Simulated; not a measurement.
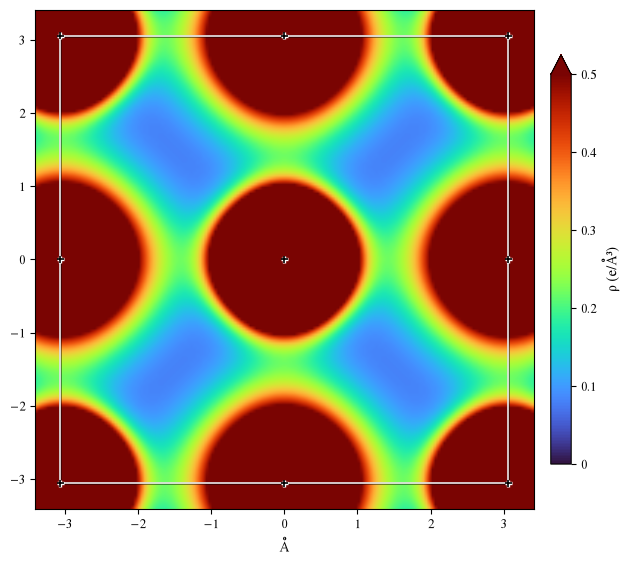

The valence charge density (pseudo) on a plane through atoms (crosses mark nuclei in the plane).

All numbers below come from an electronic-structure code, DFT PBEsol, scalar-relativistic, plane waves, PAW.

Candidates:
A. Hf, a = 3.49 Å, b = 3.49 Å, c = 3.49 Å, α = 90.00°, β = 90.00°, γ = 90.00°. Space group Im-3m.
B. YSb, a = 6.12 Å, b = 6.12 Å, c = 6.12 Å, α = 90.00°, β = 90.00°, γ = 90.00°. Space group Fm-3m.

**Which candidate gave the map?**

Candidate B: YSb on the (010) plane of the conventional cell, which holds Y and Sb. Y–Sb (3.06 Å): ρ is about 0.23 e/Å³ halfway.

Run times: of two timed runs behind this (PBEsol single point), the shorter took 14 s of wall time and the longer 17 s, on one thread of Arm Neoverse V2. The hosts were shared, so the times are rough. The program was a development build.
